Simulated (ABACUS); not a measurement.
**Band-structure run, with input and output: VO$_{2}$ (part 2 of 3)**

The same run, continued: VO$_{2}$ (C2/m, 3 atoms in the cell); Kohn-Sham DFT of a periodic cell, OLYP, PseudoDojo NC SR 0.5 PBE standard, spin-polarised (ABACUS 3.10.1); cutoff 1142.88 eV, 8×8×5 k-mesh, fermi-dirac of 0.05 eV, collinear spins. The structure derives from a Materials Project entry.

Geometry of the input (Å; fractional positions):
```
2.5121  -1.5336  0.0000
2.5121  1.5336  0.0000
-1.5529  0.0000  4.8032
V  0.0000  0.0000  0.0000
O  0.2617  0.2617  0.7989
O  0.7383  0.7383  0.2011
```

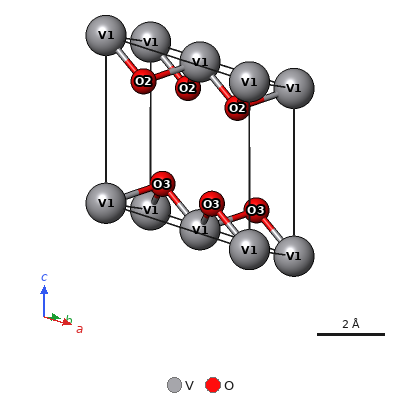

The input geometry (ball-and-stick view of the cell 2 times as large as that of the calculation, set on its symmetry axes, seen at an oblique angle; atoms are numbered from 1 in the order of the input).

**Log, continued**
```
----------------------------------------------------------
     Energy           Rydberg                 eV
----------------------------------------------------------
 E_KohnSham     -214.3019058539      -2915.7270118731
 E_Harris       -214.2450248939      -2914.9531067084
 E_Fermi        0.5490116944         7.4696873127
----------------------------------------------------------

 PW ALGORITHM --------------- ION=   1  ELEC=   6--------------------------------
          total magnetism (Bohr mag/cell) = 0.999999669772
       absolute magnetism (Bohr mag/cell) = 1.31522919599
                        nelec for spin up = 12.9999998349
                      nelec for spin down = 12.0000001651

 Density error is 0.00110667100947
                          Error Threshold = 1.72810036016e-05
----------------------------------------------------------
     Energy           Rydberg                 eV
----------------------------------------------------------
 E_KohnSham     -214.3027031606      -2915.7378597872
 E_Harris       -214.0152440013      -2911.8267772774
 E_Fermi        0.5448747495         7.4134012894
----------------------------------------------------------

 PW ALGORITHM --------------- ION=   1  ELEC=   7--------------------------------
          total magnetism (Bohr mag/cell) = 0.999999507947
       absolute magnetism (Bohr mag/cell) = 1.31417557767
                        nelec for spin up = 12.999999754
                      nelec for spin down = 12.000000246

 Density error is 0.000475509843228
                          Error Threshold = 4.42668403788e-06
----------------------------------------------------------
     Energy           Rydberg                 eV
----------------------------------------------------------
 E_KohnSham     -214.3027790044      -2915.7388916943
 E_Harris       -214.1608502382      -2913.8078517640
 E_Fermi        0.5501553407         7.4852474192
----------------------------------------------------------

 PW ALGORITHM --------------- ION=   1  ELEC=   8--------------------------------
          total magnetism (Bohr mag/cell) = 0.999999713572
       absolute magnetism (Bohr mag/cell) = 1.31277695957
                        nelec for spin up = 12.9999998568
                      nelec for spin down = 12.0000001432

 Density error is 0.000176600904056
                          Error Threshold = 1.90203937291e-06
----------------------------------------------------------
     Energy           Rydberg                 eV
----------------------------------------------------------
 E_KohnSham     -214.3027752460      -2915.7388405591
 E_Harris       -214.2105630410      -2914.4842291457
 E_Fermi        0.5504356261         7.4890608977
----------------------------------------------------------

 PW ALGORITHM --------------- ION=   1  ELEC=   9--------------------------------
          total magnetism (Bohr mag/cell) = 0.999999701611
       absolute magnetism (Bohr mag/cell) = 1.31054652954
                        nelec for spin up = 12.9999998508
                      nelec for spin down = 12.0000001492

 Density error is 1.72386352136e-05
                          Error Threshold = 7.06403616224e-07
----------------------------------------------------------
     Energy           Rydberg                 eV
----------------------------------------------------------
 E_KohnSham     -214.3027999200      -2915.7391762655
 E_Harris       -214.2706981178      -2915.3024088394
 E_Fermi        0.5521826807         7.5128307949
----------------------------------------------------------

 PW ALGORITHM --------------- ION=   1  ELEC=  10--------------------------------
          total magnetism (Bohr mag/cell) = 0.999999749174
       absolute magnetism (Bohr mag/cell) = 1.30957869591
                        nelec for spin up = 12.9999998746
                      nelec for spin down = 12.0000001254

 Density error is 9.93122418266e-06
                          Error Threshold = 6.89545408542e-08
----------------------------------------------------------
     Energy           Rydberg                 eV
----------------------------------------------------------
 E_KohnSham     -214.3028028121      -2915.7392156154
 E_Harris       -214.2866959986      -2915.5200711745
 E_Fermi        0.5521552691         7.5124578401
----------------------------------------------------------

 PW ALGORITHM --------------- ION=   1  ELEC=  11--------------------------------
          total magnetism (Bohr mag/cell) = 0.999999727909
       absolute magnetism (Bohr mag/cell) = 1.30922236965
                        nelec for spin up = 12.999999864
                      nelec for spin down = 12.000000136

 Density error is 3.39633346196e-06
                          Error Threshold = 3.97248967306e-08
----------------------------------------------------------
     Energy           Rydberg                 eV
----------------------------------------------------------
 E_KohnSham     -214.3028033981      -2915.7392235874
 E_Harris       -214.2918303781      -2915.5899279921
 E_Fermi        0.5523006413         7.5144357307
----------------------------------------------------------

 PW ALGORITHM --------------- ION=   1  ELEC=  12--------------------------------
          total magnetism (Bohr mag/cell) = 0.999999724642
       absolute magnetism (Bohr mag/cell) = 1.30819734178
                        nelec for spin up = 12.9999998623
                      nelec for spin down = 12.0000001377

 Density error is 3.05496543212e-07
                          Error Threshold = 1.35853338478e-08
----------------------------------------------------------
     Energy           Rydberg                 eV
----------------------------------------------------------
 E_KohnSham     -214.3028041907      -2915.7392343713
 E_Harris       -214.3038251069      -2915.7531246498
 E_Fermi        0.5525420955         7.5177208842
----------------------------------------------------------

 PW ALGORITHM --------------- ION=   1  ELEC=  13--------------------------------
          total magnetism (Bohr mag/cell) = 0.999999724825
       absolute magnetism (Bohr mag/cell) = 1.30800405295
                        nelec for spin up = 12.9999998624
                      nelec for spin down = 12.0000001376

 Density error is 8.28398508592e-08
                          Error Threshold = 1.22198617285e-09
----------------------------------------------------------
     Energy           Rydberg                 eV
----------------------------------------------------------
 E_KohnSham     -214.3028042021      -2915.7392345272
 E_Harris       -214.3028115990      -2915.7393351674
 E_Fermi        0.5525428642         7.5177313426
----------------------------------------------------------

 PW ALGORITHM --------------- ION=   1  ELEC=  14--------------------------------
          total magnetism (Bohr mag/cell) = 0.999999723988
       absolute magnetism (Bohr mag/cell) = 1.30805041211
                        nelec for spin up = 12.999999862
                      nelec for spin down = 12.000000138

 Density error is 3.3117025611e-08
                          Error Threshold = 3.31359403437e-10
----------------------------------------------------------
     Energy           Rydberg                 eV
----------------------------------------------------------
 E_KohnSham     -214.3028042080      -2915.7392346077
 E_Harris       -214.3018477496      -2915.7262213224
 E_Fermi        0.5525463083         7.5177782019
----------------------------------------------------------

 PW ALGORITHM --------------- ION=   1  ELEC=  15--------------------------------
          total magnetism (Bohr mag/cell) = 0.999999725035
       absolute magnetism (Bohr mag/cell) = 1.30804713444
                        nelec for spin up = 12.9999998625
                      nelec for spin down = 12.0000001375

 Density error is 1.93135744551e-09
                          Error Threshold = 1.32468102444e-10
----------------------------------------------------------
     Energy           Rydberg                 eV
----------------------------------------------------------
 E_KohnSham     -214.3028042152      -2915.7392347051
 E_KS(sigma->0) -214.3022218359      -2915.7313110280
 E_Harris       -214.3026875600      -2915.7376475297
 E_band         -22.3106314002       -303.5517130209
 E_one_elec     -133.4347476091      -1815.4728786759
 E_Hartree      76.7100111582        1043.6932453946
 E_xc           -39.9354271551       -543.3493613733
 E_Ewald        -117.6414758505      -1600.5943926962
 E_entropy(-TS) -0.0011647586        -0.0158473542
 E_descf        0.0000000000         0.0000000000
 E_exx          0.0000000000         0.0000000000
 E_Fermi        0.5525626405         7.5180004131
----------------------------------------------------------

 charge density convergence is achieved
 final etot is -2915.7392347 eV
 EFERMI = 7.5180004131 eV
The vacuum level is 13.474671503 eV

 STATE ENERGY(eV) AND OCCUPATIONS    NSPIN == 2
SPIN UP :
 1/93 kpoint (Cartesian) = 0.0000 0.0000 0.0000 (812 pws)
       1       -58.7897     0.00312500
       2       -32.5770     0.00312500
       3       -32.4447     0.00312500
       4       -32.4190     0.00312500
       5       -11.9140     0.00312500
       6       -10.0441     0.00312500
       7        1.59133     0.00312500
       8        1.80596     0.00312500
       9        1.81148     0.00312500
      10        5.40108     0.00312500
      11        5.48598     0.00312500
      12        5.63520     0.00312500
      13        6.84854     0.00312500
      14        6.96242     0.00312495
      15        8.59184    1.47107e-12
      16        10.9398    5.93202e-33
      17        11.3257    2.64218e-36
      18        14.1014    2.05249e-60
      19        17.3287    1.90465e-88
      20        21.4284        0.00000
      21        25.6180        0.00000
      22        27.3067        0.00000
      23        27.5265        0.00000
      24        29.3138        0.00000

 2/93 kpoint (Cartesian) = 0.073226 -0.11995 0.023674 (812 pws)
       1       -58.7848      0.0125000
       2       -32.5835      0.0125000
       3       -32.4623      0.0125000
       4       -32.4382      0.0125000
       5       -11.7513      0.0125000
       6       -10.1166      0.0125000
       7        1.72473      0.0125000
       8        1.86229      0.0125000
       9        1.94209      0.0125000
      10        4.62237      0.0125000
      11        5.08961      0.0125000
      12        5.72474      0.0125000
      13        7.19989      0.0124785
      14        7.30197      0.0123360
      15        8.54307    1.56049e-11
      16        10.6415    9.26117e-30
      17        11.2233    8.18795e-35
      18        14.6619    1.11036e-64
      19        17.9845        0.00000
      20        21.5136        0.00000
      21        24.7264        0.00000
      22        26.1822        0.00000
      23        27.4095        0.00000
      24        29.3909        0.00000

 3/93 kpoint (Cartesian) = 0.14645 -0.23989 0.047349 (818 pws)
       1       -58.7730      0.0125000
       2       -32.6350      0.0125000
       3       -32.5044      0.0125000
       4       -32.4479      0.0125000
       5       -11.3514      0.0125000
       6       -10.2796      0.0125000
       7        1.69976      0.0125000
       8        2.22716      0.0125000
       9        2.41586      0.0125000
      10        3.43215      0.0125000
      11        4.58733      0.0125000
      12        5.68952      0.0125000
      13        7.56706     0.00340825
      14        7.62800     0.00124685
      15        8.35945    6.13971e-10
      16        10.1650    1.27502e-25
      17        11.1024    9.18515e-34
      18        16.0877    4.58847e-77
      19        19.3380        0.00000
      20        21.6960        0.00000
      21        22.9844        0.00000
      22        24.5732        0.00000
      23        28.0785        0.00000
      24        28.2653        0.00000

 4/93 kpoint (Cartesian) = 0.21968 -0.35984 0.071023 (817 pws)
       1       -58.7612      0.0125000
       2       -32.7220      0.0125000
       3       -32.5202      0.0125000
       4       -32.4465      0.0125000
       5       -10.9723      0.0125000
       6       -10.3904      0.0125000
       7        1.41305      0.0125000
       8        2.46495      0.0125000
       9        2.70449      0.0125000
      10        3.37251      0.0125000
      11        4.41206      0.0125000
      12        5.20597      0.0125000
      13        7.50309     0.00717528
      14        7.70553    0.000287076
      15        8.09013    1.34102e-07
      16        10.1634    1.31601e-25
      17        11.1317    5.11051e-34
      18        17.7228        0.00000
      19        20.1860        0.00000
      20        21.1280        0.00000
      21        22.4770        0.00000
      22        23.8724        0.00000
      23        25.8450        0.00000
      24        27.9938        0.00000

 5/93 kpoint (Cartesian) = 0.29291 -0.47979 0.094698 (821 pws)
       1       -58.7563     0.00625000
       2       -32.7613     0.00625000
       3       -32.5253     0.00625000
       4       -32.4437     0.00625000
       5       -10.8616     0.00625000
       6       -10.3788     0.00625000
       7        1.13213     0.00625000
       8        2.55658     0.00625000
       9        2.90110     0.00625000
      10        3.55438     0.00625000
      11        4.43753     0.00625000
      12        4.92153     0.00625000
      13        7.29632     0.00617668
      14        7.65910    0.000350944
      15        8.00947    3.36520e-07
      16        10.2885    5.39199e-27
      17        11.1872    8.42872e-35
      18        18.7758        0.00000
      19        20.1532        0.00000
      20        20.2219        0.00000
      21        23.1179        0.00000
      22        24.2112        0.00000
      23        24.2909        0.00000
      24        27.8413        0.00000

 6/93 kpoint (Cartesian) = 0.14645 0.0000 0.047349 (795 pws)
       1       -58.7835     0.00625000
       2       -32.5942     0.00625000
       3       -32.4678     0.00625000
       4       -32.4310     0.00625000
       5       -11.7142     0.00625000
       6       -10.1475     0.00625000
       7        1.77511     0.00625000
       8        1.90149     0.00625000
       9        1.98582     0.00625000
      10        4.58824     0.00625000
      11        4.89822     0.00625000
      12        5.71538     0.00625000
      13        7.15710     0.00624542
      14        7.43816     0.00519730
      15        8.55093    6.66755e-12
      16        10.8065    1.70772e-31
      17        10.9914    4.23061e-33
      18        14.7486    9.80583e-66
      19        18.0236        0.00000
      20        21.4807        0.00000
      21        25.6968        0.00000
      22        26.0844        0.00000
      23        26.1127        0.00000
      24        29.1205        0.00000

[... levels at 180 further k points ...]

------------------------------------------------------------------------------------------
 TOTAL-FORCE (eV/Angstrom)
------------------------------------------------------------------------------------------
                        V1         0.0000000000         0.0000000000         0.0000000000
                        O1         0.1401907713         0.0000000000         0.7441391572
                        O2        -0.1401907713         0.0000000000        -0.7441391572
------------------------------------------------------------------------------------------

----------------------------------------------------------------
 TOTAL-STRESS (KBAR)
----------------------------------------------------------------
       -86.9862524891         0.0000000000       -10.8580928640
        -0.0000000000      -115.2352067123         0.0000000000
       -10.8580928640        -0.0000000000       -29.2081354955
----------------------------------------------------------------
 TOTAL-PRESSURE: -77.143198 KBAR

 --------------------------------------------
 !FINAL_ETOT_IS -2915.7392347050727039 eV
 --------------------------------------------
```

**Standard output**
```
ABACUS v3.10.1

               Atomic-orbital Based Ab-initio Computation at UStc

 dft_functional readin is: GGA_X_OPTX+GGA_C_LYP
 dft_functional in pseudopot file is: PBE
 Please make sure this is what you need
 dft_functional readin is: GGA_X_OPTX+GGA_C_LYP
 dft_functional in pseudopot file is: PBE
 Please make sure this is what you need

%%%%%%%%%%%%%%%%%%%%%%%%%%%%%%%%%%%%%%%%%%%%%%%%%%%%%%%%%%%%%%%%%%%%%%%%%%%%%%%%%%%%%%%%%%%%%%%%%%%%%%%%%
 Warning: the number of valence electrons in pseudopotential > 5 for V: [Ar] 3d3 4s2
 Pseudopotentials with additional electrons can yield (more) accurate outcomes, but may be less efficient.
 If you're confident that your chosen pseudopotential is appropriate, you can safely ignore this warning.
%%%%%%%%%%%%%%%%%%%%%%%%%%%%%%%%%%%%%%%%%%%%%%%%%%%%%%%%%%%%%%%%%%%%%%%%%%%%%%%%%%%%%%%%%%%%%%%%%%%%%%%%%

 UNIFORM GRID DIM        : 36 * 36 * 60
 UNIFORM GRID DIM(BIG)   : 36 * 36 * 60

 OPTX untested please test,
 OPTX untested please test,
 OPTX untested please test,func,idGGA_X_OPTX 110
func,idGGA_C_LYP 131

 ---------------------------------------------------------
 Self-consistent calculations for electrons
 ---------------------------------------------------------
 SPIN    KPOINTS         PROCESSORS  THREADS
 2       186             4           4
 ---------------------------------------------------------
 Use plane wave basis
 ---------------------------------------------------------
 ELEMENT NATOM       XC
 V       1
 O       2
 ---------------------------------------------------------
 Initial plane wave basis and FFT box
 ---------------------------------------------------------
 -------------------------------------------
 SELF-CONSISTENT :
 -------------------------------------------
 START CHARGE      : atomic
 ITER      TMAG       AMAG        ETOT/eV          EDIFF/eV         DRHO     TIME/s
 DA1      1.00e+00   1.11e+00  -2.90979632e+03   0.00000000e+00   1.4500e+00   4.30
 DA2      8.09e-01   1.22e+00  -2.90959545e+03   2.00867524e-01   2.5698e+00   3.22
 DA3      1.00e+00   1.11e+00  -2.91556980e+03  -5.97435040e+00   2.0767e-01   2.83
 DA4      1.00e+00   1.23e+00  -2.91568995e+03  -1.20151869e-01   3.0276e-02   2.83
 DA5      1.00e+00   1.28e+00  -2.91572701e+03  -3.70569503e-02   4.3203e-03   3.02
 DA6      1.00e+00   1.32e+00  -2.91573786e+03  -1.08479141e-02   1.1067e-03   3.83
 DA7      1.00e+00   1.31e+00  -2.91573889e+03  -1.03190716e-03   4.7551e-04   3.24
 DA8      1.00e+00   1.31e+00  -2.91573884e+03   5.11352779e-05   1.7660e-04   3.01
 DA9      1.00e+00   1.31e+00  -2.91573918e+03  -3.35706423e-04   1.7239e-05   3.48
 DA10     1.00e+00   1.31e+00  -2.91573922e+03  -3.93498804e-05   9.9312e-06   3.86
 DA11     1.00e+00   1.31e+00  -2.91573922e+03  -7.97201519e-06   3.3963e-06   3.28
 DA12     1.00e+00   1.31e+00  -2.91573923e+03  -1.07839453e-05   3.0550e-07   3.81
 DA13     1.00e+00   1.31e+00  -2.91573923e+03  -1.55826982e-07   8.2840e-08   4.88
 DA14     1.00e+00   1.31e+00  -2.91573923e+03  -8.05200235e-08   3.3117e-08   5.15
 DA15     1.00e+00   1.31e+00  -2.91573923e+03  -9.73939423e-08   1.9314e-09   5.15
----------------------------------------------------------------
 TOTAL-STRESS (KBAR)
----------------------------------------------------------------
       -86.9862524891         0.0000000000       -10.8580928640
        -0.0000000000      -115.2352067123         0.0000000000
       -10.8580928640        -0.0000000000       -29.2081354955
----------------------------------------------------------------
 TOTAL-PRESSURE: -77.143198 KBAR
```
